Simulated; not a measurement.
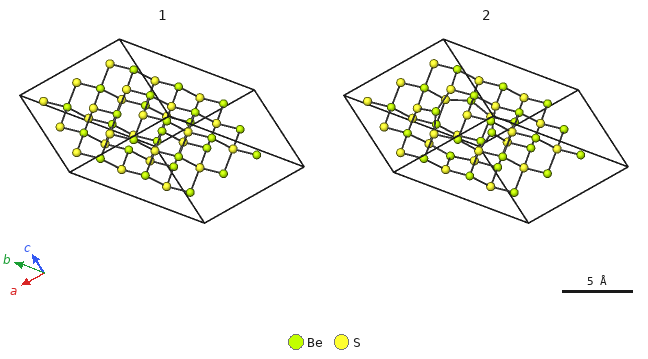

Two geometries of a defect cell of composition Be$_{27}$S$_{26}$ (cell charge +2), drawn at one scale. One is the start of a relaxation, the other its converged end. The picture is a ball-and-stick view of the cell of the calculation (origin shifted), seen from a free direction.

Method: DFT, PBE, plane-wave PAW, default files, scalar-relativistic. (plane-wave cutoff 420 eV; k-point mesh 2 × 2 × 2; occupations fermi dirac; smearing width 0.01 eV; no spin polarisation; atoms relaxed in a fixed cell; force threshold 0.03 eV/Å; at most 40 steps)

### Which one is relaxed?

Structure 2 is the relaxed one. After 5 geometry steps the energy has fallen by 2.541 eV per cell of the calculation. The largest force component goes from 1.2 to 0.0028 eV/Å. The largest moves, 0.52 Å, are those of Be atoms. Largest moves by element: Be 0.52 Å, S 0.02 Å. The cell stays as it was. Near-neighbour distances that change, for instance: Be–S 2.109 → 2.014 Å, Be–S 2.109 → 2.079 Å, Be–S 2.109 → 2.119 Å. Among the angles between lasting bonds that change: Be–S–Be 109.5° → 94.4°, S–Be–S 109.5° → 119.2°, Be–S–Be 109.5° → 115.5°. The run took 2.4 min on 1 thread of Arm Neoverse V2, on a shared host, peak memory 1.3 GiB.

Limits of the set-up: the cell is charged, on a uniform background, and energies carry no finite-size correction.
